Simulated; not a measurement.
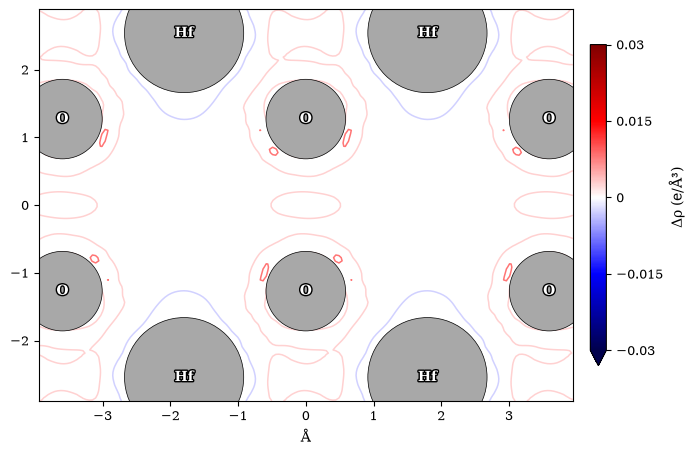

HfO2. Difference of the valence pseudo-densities of two functionals at the same geometry, on the (011̄) plane of the calculation cell: RPBE less BLYP.

Both computed with an electronic-structure code (plane waves, PAW), on the same k-point mesh. Grey discs cover the atomic cores.

```
Hf O
1.0
     0.00000    2.54034    2.54034
     2.54034    0.00000    2.54034
     2.54034    2.54034    0.00000
Hf O
1 2
Direct
  0.00000 0.00000 0.00000
  0.75000 0.75000 0.75000
  0.25000 0.25000 0.25000
```

Q: Where does the change of functional move the electrons?

A: Against BLYP, RPBE gives more density around O (+0.005 e/Å³ on average at 0.7 Å from the nucleus).

Time and hardware: of two timed runs behind this, the shorter needed 0.51 s of wall time and the longer 0.63 s, on 2 threads of AMD EPYC 9B45 (Zen 5). Shared hosts; development build.
